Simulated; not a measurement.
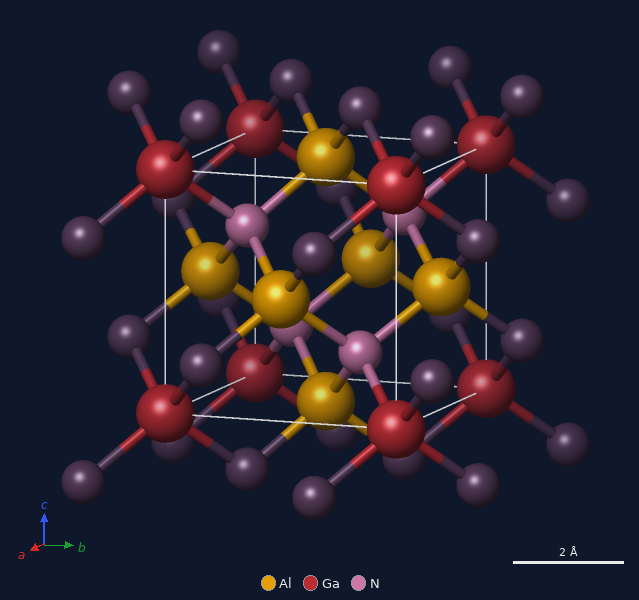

Shown here is a ball-and-stick view of the crystal, taken slightly off an axis. Lines trace the edges of the conventional unit cell. Every bond is drawn to its end, so some atoms lie outside the box, in fainter colours.

- Its composition is Al$_{3}$GaN$_{4}$.
- The lattice is primitive cubic and the space group P-43m (No. 215).
- In the cell are 3 Al, 1 Ga, 4 N, which makes 1 formula unit.
- The neighbours of Al are four N in a tetrahedral arrangement at about 1.9 Å. About every Ga there are four N in a tetrahedral arrangement at about 2.0 Å. Each N is bonded to three Al and one Ga in a tetrahedral arrangement (about 1.9 Å to Al, 2.0 Å to Ga).
- The bonds build a three-dimensional framework.

The model was built from a structure listed in the Materials Project. Later steps of the study changed the cell or its atoms. An electronic-structure calculation with the program was run on it.

At this level of theory the run's own cell isn't at rest (stretched, at -15 GPa), so its distances can differ from those at equilibrium, the more so the softer the solid.

Cost: the run behind this (8 atoms in its input, 2 SCF iterations) took 16 s of wall time on 2 threads of Intel Xeon Platinum 8488C (Sapphire Rapids), with a peak memory of 0.57 GiB. The host was shared, so the time is rough. The program was a development build.
